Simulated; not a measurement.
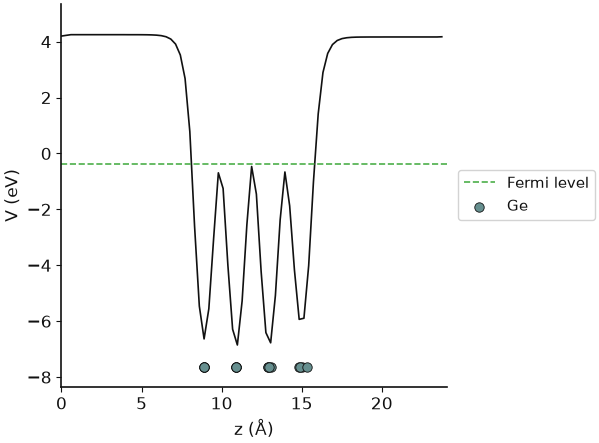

What does the plot show?

Plane-averaged electrostatic potential energy of an electron across the slab; circles at the bottom mark the heights of the atoms. System: a (110) slab cut from Ge (Fd-3m), 16 atoms in the cell, the slab at its places in the relaxed adsorbed structure. Level of theory: DFT PBE+D3(BJ), scalar-relativistic, plane waves, PAW, no spin polarisation, 3×4×1 k mesh.

The work function is 4.56 eV at the right face and 4.64 eV at the left. The vacuum levels differ by 0.08 eV, so the slab carries a dipole along its normal. The outermost atoms are 6.5 Å apart, which leaves 17.6 Å of vacuum in a cell 24.0 Å high.

The atoms aren't at rest in this cell (largest force 0.5 eV/Å), so the relaxed material can differ.

The PBE+D3(BJ) single point behind this (16 atoms in its input) took 30 s of wall time on 4 threads of Arm Neoverse V2, with a peak memory of 2.8 GiB. The host was shared, and the program was a development build.
